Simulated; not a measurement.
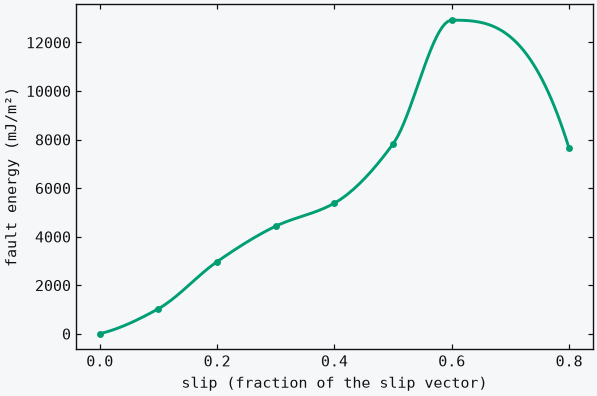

Plotted: fault energy against slip for SiNi, space group Pnma (No. 62).

Starting cell:
```yaml
crystal:
  lattice:
    - [-5.08783, 0.00000, 0.00000]
    - [0.00000, -3.35777, 0.00000]
    - [0.00000, 0.00000, 11.05566]
  atoms:
    - { symbol: Si, position: [0.67857, 0.25000, 0.79328] }
    - { symbol: Si, position: [0.67857, 0.25000, 0.29328] }
    - { symbol: Si, position: [0.82143, 0.75000, 0.04328] }
    - { symbol: Si, position: [0.82143, 0.75000, 0.54328] }
    - { symbol: Si, position: [0.17857, 0.25000, 0.95672] }
    - { symbol: Si, position: [0.17857, 0.25000, 0.45672] }
    - { symbol: Si, position: [0.32143, 0.75000, 0.20672] }
    - { symbol: Si, position: [0.32143, 0.75000, 0.70672] }
    - { symbol: Ni, position: [0.99070, 0.75000, 0.84369] }
    - { symbol: Ni, position: [0.99070, 0.75000, 0.34369] }
    - { symbol: Ni, position: [0.50930, 0.25000, 0.09369] }
    - { symbol: Ni, position: [0.50930, 0.25000, 0.59369] }
    - { symbol: Ni, position: [0.49070, 0.75000, 0.90631] }
    - { symbol: Ni, position: [0.49070, 0.75000, 0.40631] }
    - { symbol: Ni, position: [0.00930, 0.25000, 0.15631] }
    - { symbol: Ni, position: [0.00930, 0.25000, 0.65631] }
```

Computed with an electronic-structure code: rigid slide of a crystal across a plane by tilting cell vector c, one fault a cell, unrelaxed, by plane-wave density functional theory with PAW datasets, free energies less that of the undisturbed cell; scalar-relativistic. Level: PBEsol, no spin polarisation.

```csv
setting,value
wave cutoff,420 eV
k mesh,8×12×4
occupations,Gaussian
smearing width,0.15 eV
k shift,"(0, 0, 0) (mesh steps)"
start,relaxed
height of the cut,0 (fraction of cell vector c)
slip vector,"(1, 0) (multiples of cell vectors a and b)"
```

From this curve and the settings, what does the calculation give for the shear traction at the same points?

The shear traction goes from 0 GPa at slip 0.0 to −150 GPa at 0.8, not monotonically, with a high of 92 GPa at 0.6.

```tsv
slip (fraction of the slip vector)	shear traction (GPa)
0.0	0
0.1	35
0.2	35
0.3	22
0.4	23
0.5	81
0.6	92
0.8	-150
```

Note: atoms far too close at some points of the scan; no spin polarisation, a magnetic state may lie lower.

Time and hardware: 8 of the runs behind this (PBEsol single point; inputs of 16 atoms) needed 39 to 53 s of wall time each (median 46 s), on 2 threads of Intel Xeon 6975P-C (Granite Rapids). Launch command: `dft run input.yaml --threads 2 --pin off --max-ram 5120MiB --backend cpu --events-out ev --progress --plain --runs-dir out`. The hosts were shared with other jobs. The program was a development build.
